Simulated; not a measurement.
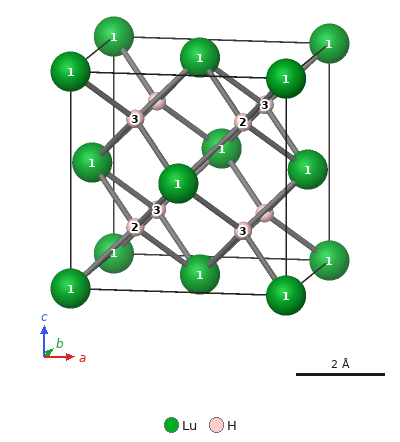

Fig. 1: The starting structure (ball-and-stick view of the cell 4 times as large as that of the calculation, set on its symmetry axes, seen slightly off an axis; atoms are numbered from 1 in the order of the input).

## LuH2: geometry relaxation

LuH2 (Fm-3m, 3 atoms in the cell), computed with DFT PBE, scalar-relativistic, plane waves, PAW, no spin polarisation.

The structure derives from an entry of the Crystallography Open Database. Figures and captions count atoms from 1; the log counts them from 0 in places.

The program's output
```
Engine: dft, x86_64-unknown-linux-gnu
Pseudopotentials: kind: paw
Pseudopotential: Lu, paw, valence charge 25, recommended cutoff 420 eV (normal), Lu.paw
Pseudopotential: H, paw, valence charge 1, recommended cutoff 420 eV (normal), H.paw
Functional definition: PBE
  parameter kappa = 0.804
  parameter beta = 0.06672455060314922
  exchange = pbe_x(kappa = kappa, mu = beta*pi^2/3)
  correlation = pbe_c(beta = beta)
Crystal: 3 atoms, lattice volume = 31.873 Å³
Basis set: ecut = 420 eV, 609 PW (Γ), exchange–correlation on 48×48×48 points (8 copies of the dense FFT grid, shifted against one another)
Bands: 18, of which v1, the nominal top of the filled ones, is band 14 counted from 1 (13 counted from 0)
Symmetry: 48 space group operations
Space group: Fm-3m (ITA 225), of the structure as read, at distance tolerance 3.2e-5 Å
k-points: 104 of 2744
Non-local potential: Lu, projectors of the file, l = 0: 3, l = 1: 2, l = 2: 2, l = 3: 3
Non-local potential: H, projectors of the file, l = 0: 2, l = 1: 1
PAW form: soft (Blöchl's): semilocal exchange-correlation on the pseudo side does not see the compensation charge
PAW one-centre angular grid: Lu, 590 points (default); XC on 64 Gauss nodes
PAW one-centre angular grid: H, 110 points (default); XC on 64 Gauss nodes
Initial density: superposition of atomic densities (neutral atoms: chi_scale 0, normalization atom), corrected by the library's trained network
Initial wavefunctions: pseudopotential atomic-orbital guess
Functional: x = pbe(κ = 0.804, μ = 0.2195149727645171), c = pbe(β = 0.06672455060314922)
SCF iter   1: F=—  HF=-14766.142910 eV  |F-HF|=—  |Δ(HF+E_count)|=         —  Δρ=6.06e-4  dr2=6.25e-5  ethr=1.77e-3  ⟨swp⟩=5.2  Hψ=10774  notcnv=0
preconditioner: auto → Kerker (q_TF=auto, 2.654 Å⁻¹)  [metal: Δε(μ)=0.073 eV  Ē_g=14.360 eV  σ=0.100 eV  W_gap=0.38  n_scr=14 (ndim 8)  ℏωp=32.9 eV  f_vac=0.000  D(μ)=0.70/eV (n_scr^D=0)]
SCF iter   2: F=—  HF=-14766.141197 eV  |F-HF|=—  |Δ(HF+E_count)|=   1.71e-3  Δρ=4.78e-4  dr2=4.83e-5  ethr=2.32e-7  ⟨swp⟩=4.5  Hψ=6871  notcnv=0  defer=8
SCF iter   3: F=—  HF=-14766.141239 eV  |F-HF|=—  |Δ(HF+E_count)|=   4.23e-5  Δρ=2.90e-4  dr2=1.99e-5  ethr=1.79e-7  ⟨swp⟩=2.9  Hψ=4024  notcnv=0  defer=8
SCF iter   4: F=—  HF=-14766.141259 eV  |F-HF|=—  |Δ(HF+E_count)|=   2.02e-5  Δρ=9.28e-5  dr2=3.25e-6  ethr=7.38e-8  ⟨swp⟩=2.2  Hψ=2977  notcnv=0  defer=8
SCF iter   5: F=—  HF=-14766.141260 eV  |F-HF|=—  |Δ(HF+E_count)|=   4.36e-7  Δρ=4.19e-5  dr2=5.72e-7  ethr=1.20e-8  ⟨swp⟩=2.4  Hψ=3238  notcnv=0  defer=8
SCF iter   6: F=-14766.141260 eV  HF=-14766.141260 eV  |F-HF|=4.28e-9  |Δ(HF+E_count)|=   1.70e-7  Δρ=9.00e-6  dr2=1.88e-8  ethr=3.70e-10  ⟨swp⟩=12.8  Hψ=18631  notcnv=0
SCF 1 converged in 6 iterations: F = -14766.141260 eV  dr2 = 1.88e-8
  greatest PAW one-centre occupation: 0.998 electrons in one spin orbital (limit 2), on the Lu atom at site 0 (counted from 0), in its partial waves of l = 0
relax step   1: F+E_penalty+E_count = -14766.14125985 eV  Δ(F+E_penalty+E_count) = +0.000e0 eV  max|allowed force component| = 1.024e-19 eV/Å  Δτ_max = 0.0000 Å  P = -0.708 GPa  Ω = 31.873 Å³  (6 SCF iters, dr2 threshold 1.00e-7 eV, accepted)
Crystal: 3 atoms, lattice volume = 31.150 Å³
Initial density: handed on by an earlier stage of this run
Initial wavefunctions: those handed on with the density
iter 1 solved again at ethr=5.72e-6 eV; its pass at ethr=3.10e-3 eV (dr2=1.54e-3 eV) is discarded
SCF iter   1: F=—  HF=-14766.141137 eV  |F-HF|=—  |Δ(HF+E_count)|=         —  Δρ=2.62e-3  dr2=1.70e-3  ethr=5.72e-6  ⟨swp⟩=2.5  Hψ=13308  notcnv=0
preconditioner: auto → Kerker (q_TF=auto, 2.664 Å⁻¹)  [metal: Δε(μ)=0.071 eV  Ē_g=14.377 eV  σ=0.100 eV  W_gap=0.37  n_scr=14 (ndim 8)  ℏωp=33.3 eV  f_vac=0.000  D(μ)=0.69/eV (n_scr^D=0)]
SCF iter   2: F=—  HF=-14766.140713 eV  |F-HF|=—  |Δ(HF+E_count)|=   4.24e-4  Δρ=1.17e-3  dr2=4.07e-4  ethr=5.72e-6  ⟨swp⟩=3.0  Hψ=4012  notcnv=0
SCF iter   3: F=—  HF=-14766.140563 eV  |F-HF|=—  |Δ(HF+E_count)|=   1.50e-4  Δρ=8.55e-4  dr2=2.19e-4  ethr=1.51e-6  ⟨swp⟩=3.0  Hψ=4018  notcnv=0
SCF iter   4: F=—  HF=-14766.140486 eV  |F-HF|=—  |Δ(HF+E_count)|=   7.71e-5  Δρ=2.45e-4  dr2=1.47e-5  ethr=8.10e-7  ⟨swp⟩=2.1  Hψ=3421  notcnv=0
SCF iter   5: F=—  HF=-14766.140487 eV  |F-HF|=—  |Δ(HF+E_count)|=   1.26e-6  Δρ=9.11e-5  dr2=1.39e-6  ethr=5.45e-8  ⟨swp⟩=3.0  Hψ=3350  notcnv=0
SCF iter   6: F=—  HF=-14766.140489 eV  |F-HF|=—  |Δ(HF+E_count)|=   2.24e-6  Δρ=2.91e-5  dr2=3.83e-7  ethr=1.11e-9  ⟨swp⟩=14.8  Hψ=21723  notcnv=0
SCF iter   7: F=-14766.140489 eV  HF=-14766.140489 eV  |F-HF|=8.67e-9  |Δ(HF+E_count)|=   5.02e-8  Δρ=8.41e-6  dr2=2.10e-8  ethr=1.11e-9  ⟨swp⟩=13.1  Hψ=20019  notcnv=0
SCF 2 converged in 7 iterations: F = -14766.140489 eV  dr2 = 2.10e-8
relax step   2: F+E_penalty+E_count = -14766.14048910 eV  Δ(F+E_penalty+E_count) = +7.708e-4 eV  max|allowed force component| = 1.634e-19 eV/Å  Δτ_max = 0.0000 Å  P = +1.426 GPa  Ω = 31.150 Å³  energy of the carried Pulay correction = +7.610e-4 eV  (7 SCF iters, dr2 threshold 3.00e-7 eV, rejected (line search))
Crystal: 3 atoms, lattice volume = 31.629 Å³
iter 1 solved again at ethr=2.89e-6 eV; its pass at ethr=3.10e-3 eV (dr2=7.80e-4 eV) is discarded
SCF iter   1: F=—  HF=-14766.142359 eV  |F-HF|=—  |Δ(HF+E_count)|=         —  Δρ=1.74e-3  dr2=7.76e-4  ethr=2.89e-6  ⟨swp⟩=3.1  Hψ=12819  notcnv=0
preconditioner: auto → Kerker (q_TF=auto, 2.657 Å⁻¹)  [metal: Δε(μ)=0.073 eV  Ē_g=14.403 eV  σ=0.100 eV  W_gap=0.39  n_scr=14 (ndim 8)  ℏωp=33.0 eV  f_vac=0.000  D(μ)=0.70/eV (n_scr^D=0)]
SCF iter   2: F=—  HF=-14766.142158 eV  |F-HF|=—  |Δ(HF+E_count)|=   2.01e-4  Δρ=7.97e-4  dr2=1.94e-4  ethr=2.87e-6  ⟨swp⟩=2.7  Hψ=3495  notcnv=0
SCF iter   3: F=—  HF=-14766.142090 eV  |F-HF|=—  |Δ(HF+E_count)|=   6.83e-5  Δρ=5.37e-4  dr2=9.10e-5  ethr=7.18e-7  ⟨swp⟩=2.6  Hψ=3466  notcnv=0
SCF iter   4: F=—  HF=-14766.142065 eV  |F-HF|=—  |Δ(HF+E_count)|=   2.46e-5  Δρ=1.63e-4  dr2=6.47e-6  ethr=3.37e-7  ⟨swp⟩=2.0  Hψ=3298  notcnv=0
SCF iter   5: F=—  HF=-14766.142065 eV  |F-HF|=—  |Δ(HF+E_count)|=   1.21e-7  Δρ=6.38e-5  dr2=8.62e-7  ethr=2.40e-8  ⟨swp⟩=2.8  Hψ=3330  notcnv=0
SCF iter   6: F=—  HF=-14766.142067 eV  |F-HF|=—  |Δ(HF+E_count)|=   1.09e-6  Δρ=1.64e-5  dr2=1.39e-7  ethr=3.19e-9  ⟨swp⟩=2.2  Hψ=3257  notcnv=0
SCF iter   7: F=—  HF=-14766.142067 eV  |F-HF|=—  |Δ(HF+E_count)|=   1.66e-8  Δρ=4.70e-6  dr2=7.69e-9  ethr=5.13e-10  ⟨swp⟩=3.3  Hψ=4145  notcnv=0
SCF iter   8: F=—  HF=-14766.142067 eV  |F-HF|=—  |Δ(HF+E_count)|=   1.32e-9  Δρ=1.16e-6  dr2=4.31e-10  ethr=2.85e-11  ⟨swp⟩=2.7  Hψ=3695  notcnv=0
SCF iter   9: F=-14766.142067 eV  HF=-14766.142067 eV  |F-HF|=1.46e-11  |Δ(HF+E_count)|=  7.28e-11  Δρ=1.62e-7  dr2=7.69e-12  ethr=1.00e-12  ⟨swp⟩=7.5  Hψ=14157  notcnv=0
SCF 3 converged in 9 iterations: F = -14766.142067 eV  dr2 = 7.69e-12
relax step   3: F+E_penalty+E_count = -14766.14206651 eV  Δ(F+E_penalty+E_count) = -8.067e-4 eV  max|allowed force component| = 2.530e-19 eV/Å  Δτ_max = 0.0000 Å  P = -0.015 GPa  Ω = 31.629 Å³  energy of the carried Pulay correction = +2.545e-4 eV  (9 SCF iters, accepted)
Initial wavefunctions: pseudopotential atomic-orbital guess (no wavefunctions were taken with the density)
iter 1 solved again at ethr=5.57e-9 eV; its pass at ethr=3.10e-3 eV (dr2=1.50e-6 eV) is discarded
SCF iter   1: F=—  HF=-14766.141788 eV  |F-HF|=—  |Δ(HF+E_count)|=         —  Δρ=2.36e-5  dr2=1.95e-8  ethr=5.57e-9  ⟨swp⟩=6.1  Hψ=20482  notcnv=0
preconditioner: auto → Kerker (q_TF=auto, 2.657 Å⁻¹)  [metal: Δε(μ)=0.073 eV  Ē_g=14.377 eV  σ=0.100 eV  W_gap=0.38  n_scr=14 (ndim 8)  ℏωp=33.0 eV  f_vac=0.000  D(μ)=0.70/eV (n_scr^D=0)]
SCF iter   2: F=—  HF=-14766.141798 eV  |F-HF|=—  |Δ(HF+E_count)|=   9.80e-6  Δρ=1.46e-5  dr2=1.58e-8  ethr=7.22e-11  ⟨swp⟩=3.1  Hψ=4674  notcnv=0
SCF iter   3: F=—  HF=-14766.141798 eV  |F-HF|=—  |Δ(HF+E_count)|=   1.00e-8  Δρ=9.42e-6  dr2=3.60e-9  ethr=5.86e-11  ⟨swp⟩=3.0  Hψ=4409  notcnv=0
SCF iter   4: F=—  HF=-14766.141798 eV  |F-HF|=—  |Δ(HF+E_count)|=   1.48e-8  Δρ=1.96e-6  dr2=1.76e-10  ethr=1.33e-11  ⟨swp⟩=2.2  Hψ=3125  notcnv=0
SCF iter   5: F=-14766.141798 eV  HF=-14766.141798 eV  |F-HF|=1.64e-11  |Δ(HF+E_count)|=  7.04e-10  Δρ=3.76e-7  dr2=6.65e-12  ethr=1.00e-12  ⟨swp⟩=8.0  Hψ=14732  notcnv=0
SCF 4 converged in 5 iterations: F = -14766.141798 eV  dr2 = 6.65e-12
relax step   4: F+E_penalty+E_count = -14766.14179755 eV  Δ(F+E_penalty+E_count) = +2.690e-4 eV  max|allowed force component| = 3.253e-19 eV/Å  Δτ_max = 0.0000 Å  P = -0.018 GPa  Ω = 31.629 Å³  stress off target by 1.80e-2 GPa  SCF on the basis re-selected at this cell (its energy is not comparable with the rows above)  (5 SCF iters)
```

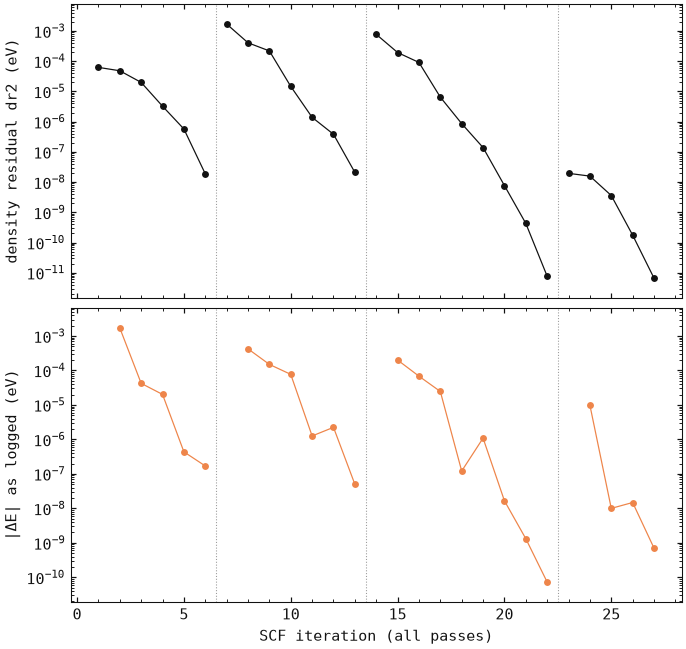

Fig. 2: Convergence of the self-consistent field: density residual dr2 and size of the energy change against the SCF iteration. The dotted lines part the SCF passes of the relaxation: geometry steps, rejected trials and re-solves on a re-selected basis. The passes take 6, 7, 9 and 5 iterations.

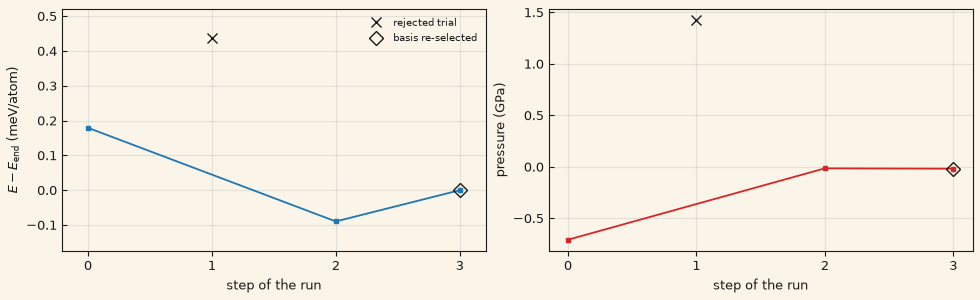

Fig. 3: Progress of the relaxation, step by step (the first geometry is step 0 here and step 1 in the log). The atoms keep their places relative to the cell (all moves are under 0.005 Å). The volume changes by −0.8 %, with a = b = c 5.033 → 5.020 Å (−0.3 %). Distances before and after: Lu1–H2 2.179 → 2.174 Å. The space group stays Fm-3m (No. 225). After 2 geometry steps the energy has fallen by 0.3 meV per atom. All forces vanish by symmetry, so only the cell relaxes. The pressure goes from −0.71 to −0.02 GPa. The line search rejected the trial step at point 1 (counted from 0) and went back. A last SCF at the same geometry on a re-selected plane-wave basis shifts the energy by +0.1 meV per atom. (Atoms are counted from 1 in the order of the input.)

```
basis re-selected at this cell: Δ(F+E_penalty+E_count) = +2.690e-4 eV, ΔP = -0.003 GPa vs the last step (what re-selecting the basis moved, of the pressure what is left beyond the Pulay correction that the steps carried, after the strain that the cell walked since its last selection, with what the two solves' SCF thresholds leave and, on support functions, any second-order correction that the steps lacked; it is no measure of the basis error at this ecutwfc). This SCF's stress stands 1.80e-2 GPa from its target on what of the cell is left free (relax.cell.stress_tol is 5.00e-2 GPa) and its largest allowed force component is 3.25e-19 eV/Å (relax.f_tol is 5.00e-3 eV/Å): within both
SCF converged after 5 iterations
Free energy (F): -14766.141798 eV
Harris-Foulkes:  -14766.141798 eV  (|F-HF|=1.64e-11)
Internal energy: -14766.138314 eV  (E = F + TS)
E sigma→0 (E₀):  -14766.140056 eV
Entropy (-TS):   -0.003484 eV (-1.161 meV/atom)
Fermi energy:    13.434178 eV
--- Per-component energies (eV) ---
  E_band       = -2.038073
  E_kinetic    = 449.007215
  E_local      = -6781.201074  (includes V_loc(G=0)·N_el)
  E_nonlocal   = 577.402856
  E_hartree    = 2842.298479
  E_xc         = -238.172794
  E_vxc        = -284.248098  (∫ρ·V_xc dr)
  E_paw        = -7374.472836  (= ΣΔE_a)
  E_vpaw       = 352.406459  (= ΣTr[D̂ρ^β])
  E_aug_tail   = -0.002306  (compensation charges beyond the density's cutoff)
  E_ewald      = -4240.997852
  E_smearing   = -0.003484  (= −TS)
  E_closure    = 0.000000  (closes the sum)
  Σ components = -14766.141798   (vs F -14766.141798, Δ=0.00e0)
--- Forces (eV/Å), atoms counted from 1 ---
  atom   1  Lu     0.00000000    -0.00000000     0.00000000
  atom   2  H     -0.00000000    -0.00000000    -0.00000000
  atom   3  H      0.00000000     0.00000000     0.00000000
  max |Σ_I F_I| component: 1.69e-19 eV/Å
--- Stress (GPa, compression-positive) ---
       -0.017983       0.000000       0.000000
       -0.000000      -0.017983      -0.000000
        0.000000       0.000000      -0.017983
  P = ⅓ Tr σ = -0.0180 GPa (-0.180 kbar)
--- Band table (eV; the first three rows and the last of 104) ---
  k-point 0: bands = ["-42.7227", "-13.2524", "-13.2524", "-13.2524", "4.0612", "8.1705", "8.4905", "8.4905", "8.4905", "8.5609", "8.5609", "8.5609", "12.8154", "14.8465", "14.8465", "14.8465", "17.6770", "17.6770"]
  k-point 1: bands = ["-42.7216", "-13.2758", "-13.2552", "-13.2552", "4.1806", "8.1695", "8.4897", "8.4926", "8.4926", "8.5569", "8.5569", "8.5611", "12.2640", "14.9147", "14.9147", "15.5363", "17.5921", "17.5921"]
  k-point 2: bands = ["-42.7185", "-13.3407", "-13.2632", "-13.2632", "4.5239", "8.1666", "8.4879", "8.4983", "8.4983", "8.5463", "8.5463", "8.5614", "11.3814", "15.0819", "15.0819", "16.7930", "17.4252", "17.4252"]
  k-point 103: bands = ["-42.6930", "-13.5811", "-13.5167", "-13.4061", "8.1623", "8.1936", "8.4871", "8.4949", "8.4968", "8.5245", "8.5279", "8.7919", "8.9940", "12.2417", "15.3567", "19.5166", "19.8742", "20.0108"]
--- Relaxed structure (3 steps of the walk, 2 accepted, 1 SCFs on fresh bases) ---
  F+E_penalty+E_count = -14766.14179755 eV   max|allowed force component| = 3.253e-19 eV/Å   (the final SCF, on the basis selected at the relaxed cell)
  cell:  # Å, volume = 31.6294 Å³
    - [-9.553822561679231e-35, 2.510077105205593, 2.510077105205593]
    - [2.510077105205593, -1.3375351586350922e-34, 2.510077105205593]
    - [2.510077105205593, 2.510077105205593, -1.4012273090462873e-34]
  atoms:
    - { symbol: Lu, position: [1.6580628476480337e-36, -1.6544297326709908e-36, 4.669201516031968e-37] }
    - { symbol: H, position: [0.25, 0.25, 0.25] }
    - { symbol: H, position: [0.7499999999999999, 0.7499999999999999, 0.7499999999999999] }
```

Trajectory as extended XYZ (Å, eV, eV/Å), 4 frames, from step=1 to step=4
```
3
Lattice="0.0000 2.5165 2.5165 2.5165 0.0000 2.5165 2.5165 2.5165 0.0000" Properties=species:S:1:pos:R:3:forces:R:3 step=1 energy=-14766.14126 pressure_GPa=-0.71
Lu    0.0000    0.0000    0.0000    0.0000   0.0000   0.0000
H     1.2583    1.2583    1.2583    0.0000   0.0000   0.0000
H     3.7748    3.7748    3.7748    0.0000   0.0000   0.0000
3
Lattice="0.0000 2.4973 2.4973 2.4973 0.0000 2.4973 2.4973 2.4973 0.0000" Properties=species:S:1:pos:R:3:forces:R:3 step=2 energy=-14766.14049 pressure_GPa=1.43 accepted=F
Lu    0.0000    0.0000    0.0000    0.0000   0.0000   0.0000
H     1.2487    1.2487    1.2487    0.0000   0.0000   0.0000
H     3.7460    3.7460    3.7460    0.0000   0.0000   0.0000
3
Lattice="0.0000 2.5101 2.5101 2.5101 0.0000 2.5101 2.5101 2.5101 0.0000" Properties=species:S:1:pos:R:3:forces:R:3 step=3 energy=-14766.14207 pressure_GPa=-0.01
Lu    0.0000    0.0000    0.0000    0.0000   0.0000   0.0000
H     1.2550    1.2550    1.2550    0.0000   0.0000   0.0000
H     3.7651    3.7651    3.7651    0.0000   0.0000   0.0000
3
Lattice="0.0000 2.5101 2.5101 2.5101 0.0000 2.5101 2.5101 2.5101 0.0000" Properties=species:S:1:pos:R:3:forces:R:3 step=4 energy=-14766.14180 pressure_GPa=-0.02
Lu    0.0000    0.0000    0.0000    0.0000   0.0000   0.0000
H     1.2550    1.2550    1.2550    0.0000   0.0000   0.0000
H     3.7651    3.7651    3.7651    0.0000   0.0000   0.0000
```

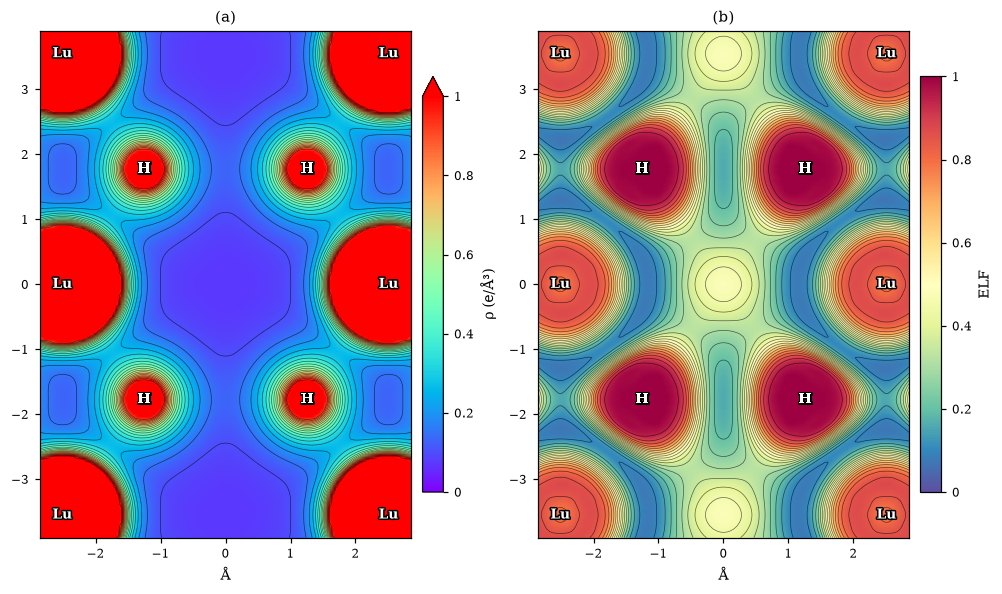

Fig. 4: (a) valence electron density; (b) electron localisation function on the (011) plane of the conventional cell. Atoms in the plane: Lu and H. Lu–H (2.17 Å): ρ is about 0.4 e/Å³ halfway, with its minimum of 0.27 e/Å³ about 1.3 Å from Lu; the ELF climbs to about 1 towards the hydrogen, as it does in any bond to H. Away from the nuclei the density in this plane falls to 0.07 e/Å³ at its lowest. The strong features right at Lu lie inside the PAW spheres (semicore, d or f shells) and say nothing about bonding. In a PAW calculation such maps are meaningful between the atoms, not at the nuclei.

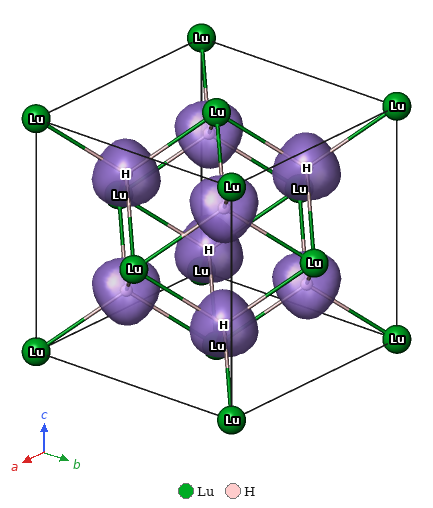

Fig. 5: Isosurface of the electron localisation function at 0.85 (purple), seen at an oblique angle. Only the valence region is drawn (cores and ρ < 0.01 e/Å³ removed). Sticks mark near contacts. The outline is the cell set on symmetry axes. Values along some short contacts: Lu–H (2.17 Å): the ELF climbs to about 1 towards the hydrogen.

This output came from the following input.

The input
```yaml
crystal:
  lattice:
    - [0.0, 2.5165, 2.5165]
    - [2.5165, 0.0, 2.5165]
    - [2.5165, 2.5165, 0.0]
  atoms:
    - { symbol: Lu, position: [0.0, 0.0, 0.0] }
    - { symbol: H, position: [0.25, 0.25, 0.25] }
    - { symbol: H, position: [0.75, 0.75, 0.75] }
basis:
  ecutwfc: 420
kpoints:
  mp_grid: { grid: [14, 14, 14] }
hamiltonian:
  xc: pbe
scf:
  occupations: { method: gaussian, width: 0.1 }
output:
  forces: true
  stress: true
  eigenvalues: true
  write_density: true
  write_potential: true
  elf: true
  volumetric_format: npy
relax:
  adjacent_minimum: "off"
  f_tol: 0.005
  max_steps: 80
  cell: { stress_tol: 0.05 }
```

Launch command:
```bash
dft run input.yaml --threads 1 --pin off --max-ram 2560MiB --backend cpu --events-out ev --progress --plain --runs-dir out
```

Results in brief

```tsv
quantity	value
outcome	converged
space group (tolerance 0.01 Å)	Fm-3m (225)
electrons treated	27
free energy	−14766.1418 eV
Fermi energy	13.434 eV
gap on the k-point mesh	none (metallic)
pressure	−0.02 GPa
final volume	31.63 Å³
largest force (length of the vector) at the end	under 0.001 eV/Å
final cell	a = 3.550 Å, b = 3.550 Å, c = 3.550 Å, α = 60.00°, β = 60.00°, γ = 60.00°
hardware	1 thread of AMD EPYC (Zen 3), 192 GiB of memory available, shared host
wall time	17 s
peak memory	0.42 GiB
```
